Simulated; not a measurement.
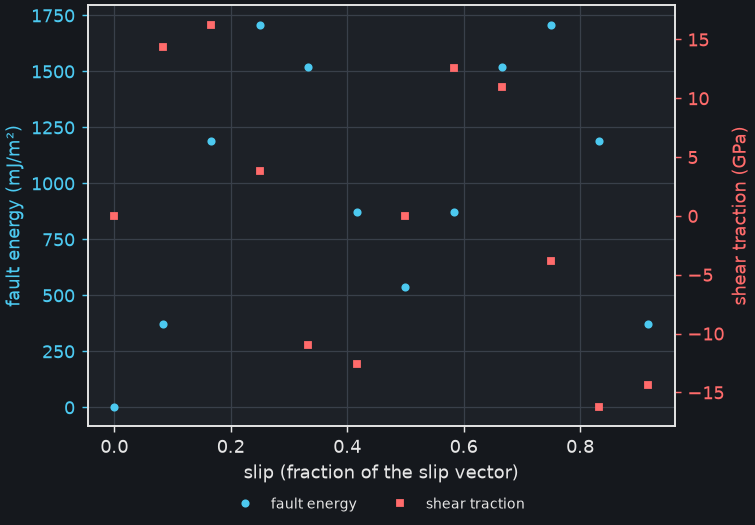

Calculation: rigid slide of a crystal across a plane by tilting cell vector c, one fault a cell, unrelaxed, by plane-wave density functional theory with PAW datasets, free energies less that of the undisturbed cell; scalar-relativistic. Level: PBE, no spin polarisation.

wave cutoff 420 eV; k mesh 11×11×4; occupations Gaussian; smearing width 0.15 eV; k shift (0, 0, 0) (mesh steps); start relaxed; height of the cut 0 (fraction of cell vector c); slip vector (1, -1) (multiples of cell vectors a and b).

Structure:
```yaml
crystal:
  lattice:
    - [0.00000, -4.10533, 0.00000]
    - [0.00000, 0.00000, -4.10533]
    - [12.31599, 0.00000, 0.00000]
  atoms:
    - { symbol: Sc, position: [0.00000, 0.00000, 0.91665] }
    - { symbol: Sc, position: [0.00000, 0.00000, 0.24998] }
    - { symbol: Sc, position: [0.00000, 0.00000, 0.58332] }
    - { symbol: Al, position: [0.00000, 0.50000, 0.08332] }
    - { symbol: Al, position: [0.00000, 0.50000, 0.41665] }
    - { symbol: Al, position: [0.00000, 0.50000, 0.74998] }
    - { symbol: Al, position: [0.50000, 0.50000, 0.91665] }
    - { symbol: Al, position: [0.50000, 0.50000, 0.24998] }
    - { symbol: Al, position: [0.50000, 0.50000, 0.58332] }
    - { symbol: Al, position: [0.50000, 0.00000, 0.08332] }
    - { symbol: Al, position: [0.50000, 0.00000, 0.41665] }
    - { symbol: Al, position: [0.50000, 0.00000, 0.74998] }
```

Fault energy and shear traction against slip for ScAl₃, space group Pm-3m (No. 221).

The points at slip 0.5833, 0.6667, 0.75, 0.8333 and 0.9167 follow from computed ones by symmetry.

The highest fault energy among the points, a lower bound to the barrier to rigid slip along this vector, is 1710 mJ/m² at slip 0.25; a local minimum of 536 mJ/m² at slip 0.5 lies on this line, which needn't make it a metastable fault. The shear traction goes from 0.00 GPa at slip 0.0000 to −14.38 GPa at 0.9167, not monotonically, with a high of 16.27 GPa at 0.1667 and a low of −16.27 GPa at 0.8333. The spacing at cut is 2.05 Å.

Timing: 7 of the runs behind this (PBE single point; inputs of 12 atoms) needed 20 to 67 s of wall time each (median 47 s), on 2 threads of Arm Neoverse V1. Launch command: `dft run input.yaml --threads 2 --pin off --max-ram 5120MiB --backend cpu --events-out ev --progress --plain --runs-dir out`. The hosts were shared, and the program was a development build.
